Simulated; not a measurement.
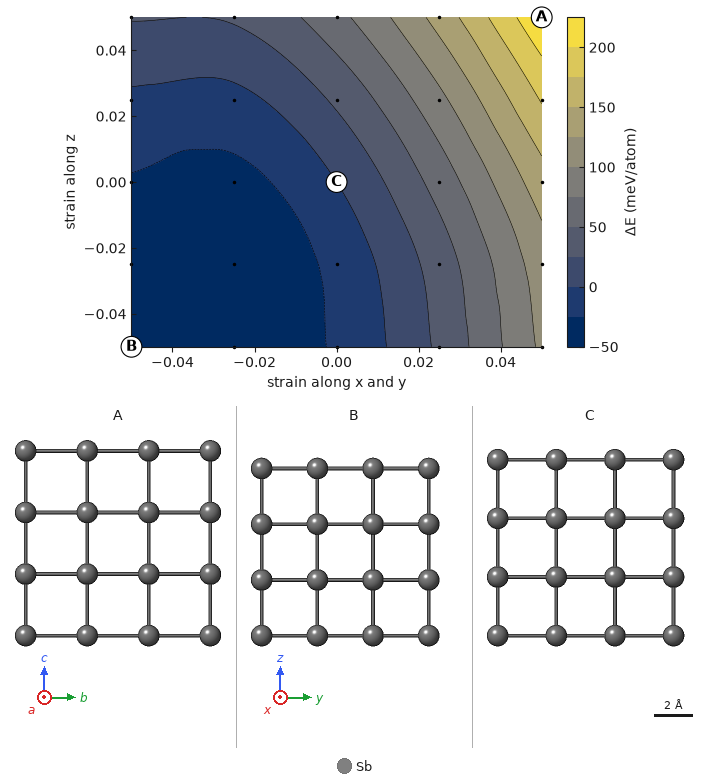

Solid Sb (Pm-3m): the cell is strained equally along x and y and separately along z, with the atoms kept at their fractional coordinates. x, y and z are the Cartesian axes of the input. The map is interpolated between the computed points (dots). The lettered frames are marked on it. Style: ball-and-stick. Shown: the cell of the calculation, repeated 2 × 3 × 3 with one cell outlined, along the a axis.

All numbers below come from DFT PBEsol, scalar-relativistic, plane waves, PAW. (plane-wave cutoff 420 eV; k-point mesh 16 × 16 × 16; occupations gaussian; smearing width 0.15 eV; no spin polarisation). Energies (free energies at the smearing named) are counted from the cell as listed in its source, which wasn't relaxed.

**Describe the energy landscape.**

In pairs of (strain along x and y; strain along z): the lowest computed point lies at (−0.025, −0.025) (−46.5 meV/atom), the highest at (0.050, 0.050) (221.7 meV/atom). The valley is tilted: raising the in-plane strain is made harder by raising the strain along z. Over the ranges scanned the energy rises more along the first axis, the in-plane strain. The pressure runs from −8.7 GPa at (0.050, 0.050) to 4.2 GPa at (−0.050, −0.050). The frames lie at A (0.050, 0.050): 221.7 meV/atom, B (−0.050, −0.050): −29.5 meV/atom, C (0.000, 0.000): 0.0 meV/atom.

Timing: 25 of the runs behind this (PBEsol single point) took 3.4 to 12 s of wall time each (median 8 s), on one thread of Arm Neoverse V1. Launch command: `dft run input.yaml --threads 1 --pin off --max-ram 2560MiB --backend cpu --events-out ev --progress --plain --runs-dir out`. The hosts were shared, and the program was a development build.
